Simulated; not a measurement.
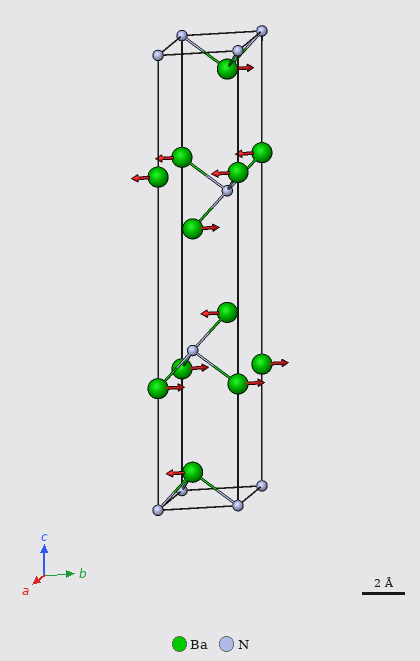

The lowest optical mode of crystalline Ba$_{2}$N, space group R-3m (No. 166), at the zone centre. The red arrows give the relative displacements of the atoms. A ball-and-stick model of the conventional cell (3 times the calculation's cell), seen slightly off an axis. Lengths and directions refer to the drawn axes.

These are results of DFT PBEsol, scalar-relativistic, plane waves, PAW, not measurements. (plane-wave cutoff 420 eV; k-point mesh 12 × 12 × 12; occupations fermi dirac; smearing width 0.15 eV; no spin polarisation)

The frequencies depend somewhat on the k-mesh and the smearing.

**Is the structure stable against all modes at this point?**

Yes: this softest mode has a real frequency, and so have all others here. That speaks for this wave vector alone: the rest of the zone isn't judged here. This is the E_g mode (doubly degenerate; one member of the set is drawn) at 63 cm⁻¹, the lowest optical level, Raman-active by symmetry. The N atoms stay at rest; atoms of one kind move against one another, with no net shift of their sublattice.

Run time: the PBEsol phonon run behind this took 7.8 min (wall time) on one thread of Intel Xeon 6975P-C (Granite Rapids), with a peak memory of 2.9 GiB. Command: `dft run input.yaml --threads 1 --pin off --max-ram 4096MiB --backend cpu --events-out ev --progress --plain --runs-dir out`. The host was shared, and the program was a development build.
